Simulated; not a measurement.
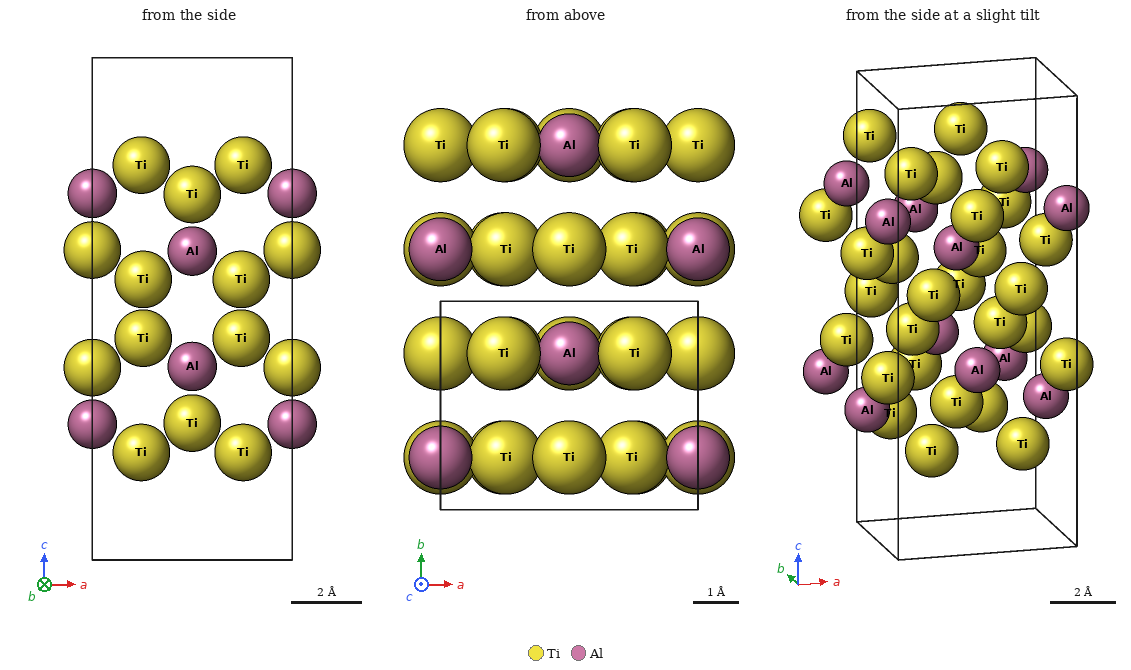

A spheres-only picture of a periodic slab, seen from the side, from above and from the side at a slight tilt. The surface normal points up in side views; the box is the simulation cell. 1×2 cells are drawn in the plane, with atoms at the edges repeated.

The cell holds 12 Ti, 4 Al.

Give the termination of both faces.

The top face ends in Ti, the bottom face in Ti. The two faces are alike.

What is the slab's thickness, atom centre to atom centre?

About 8 Å from the lowest to the highest atom, with about 6 Å of vacuum to the next image.

What is the order of the atomic planes, starting from the top?

Eight planes: Ti / TiAl / TiAl / Ti / Ti / TiAl / TiAl / Ti.

The structure comes from a structure as deposited in the Crystallography Open Database. The crystal was then opened or pressed together across a cut. The program was used for an electronic-structure calculation on it.

Run time: the PBE single point behind this (16 atoms in its input) took 86 s (wall time) on 2 threads of Arm Neoverse V2, with a peak memory of 1.7 GiB. The host was shared, so the time is rough. The program was a development build.
